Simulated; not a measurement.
**TiCo: density, localisation and related maps**

```
CELL_PARAMETERS angstrom
2.98611 0.00000 0.00000
0.00000 2.98611 0.00000
0.00000 0.00000 2.98611
ATOMIC_POSITIONS crystal
Co 0.50000 0.50000 0.50000
Ti 0.00000 0.00000 0.00000
```

Space group Pm-3m; a cell that goes back to a database of computed crystals (as listed there, or changed since), not necessarily the ambient phase; spin-polarised.

The calculation used an electronic-structure code, Kohn-Sham DFT of a periodic cell, PBE, built-in PAW.

In a PAW calculation such maps are meaningful between the atoms, not at the nuclei.

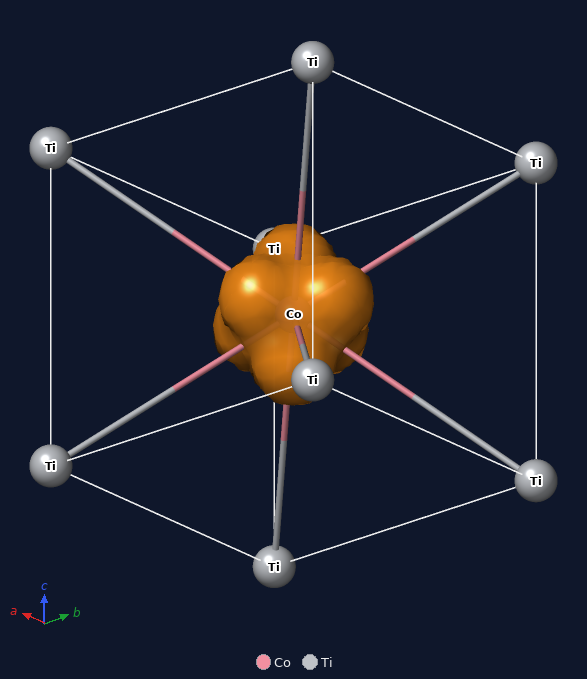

Figure 1. Isosurface of the spin density at +0.15 e/Å³ (orange), seen at an oblique angle. Sticks mark near contacts.

Question: Which atoms carry the moments, and with what signs?

Answer: The largest spin moments sit on Co: +0.9 μB in one cell of 2 atoms: parallel main moments, as they must be, since the calculation's own cell holds one magnetic site. The cell of the calculation (2 atoms) carries 0.8 μB of net spin moment.

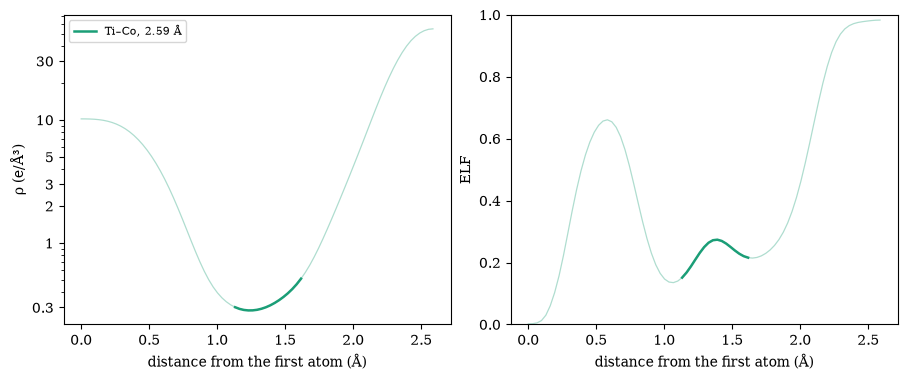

Figure 2. Valence electron density and ELF along straight lines between neighbouring atoms. Thin, pale parts lie inside the atomic spheres.

Question: What can be read from the curves?

Answer: Ti–Co (2.59 Å): ρ at the midpoint is about 0.29 e/Å³; the ELF is about 0.25 at the midpoint (no shared electron pair shows on this line).

Timing: the PBE single point behind this (2 atoms in its input) took 1.8 s on 2 threads of Intel Xeon Platinum 8488C (Sapphire Rapids), with a peak memory of 0.41 GiB. Command: `dft run input.yaml --threads 2 --pin off --max-ram 5632MiB --backend cpu --events-out ev --progress --plain --runs-dir out`. The host was shared, so the time is rough. The program was a development build.
